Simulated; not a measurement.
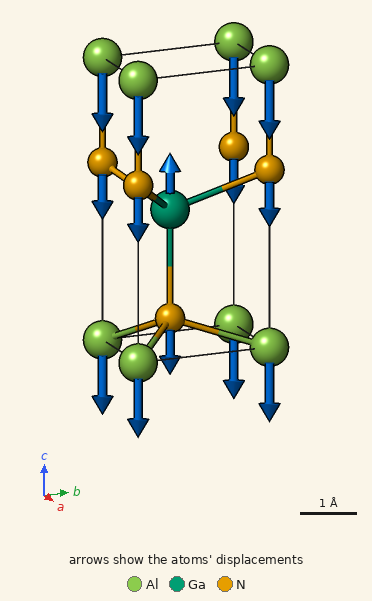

One vibrational mode of solid AlGaN₂ at the zone centre. The blue arrows are the displacements of the atoms (eigenvector over the root of the mass), of arbitrary overall length and sign. A ball-and-stick model of the cell of the calculation, seen slightly off an axis.

The calculation used DFT r2SCAN, scalar-relativistic, plane waves, PAW. Set-up: plane-wave cutoff 500 eV; k-point mesh 12 × 12 × 6; occupations gaussian; smearing width 0.05 eV; no spin polarisation.

Frequencies are those without the non-analytic (LO–TO) term.

### What mode is this, and where does it lie in the spectrum?

This is the A₁ mode at 425 cm⁻¹, optical level 2 of 6, counted from below, infrared- and Raman-active by symmetry. The Al and N (1a) and N (1c) sublattices move against the Ga sublattice, along c; it stretches the Ga–N bonds (1.96 Å); the kinetic energy is shared as Ga 44 %, Al 35 %, N 21 %.

Cost: a run of the r2SCAN phonon calculation behind this took 72 s of wall time on 2 threads of Intel Xeon 6975P-C (Granite Rapids), with a peak memory of 0.96 GiB. The host was shared with other jobs. The program was a development build.
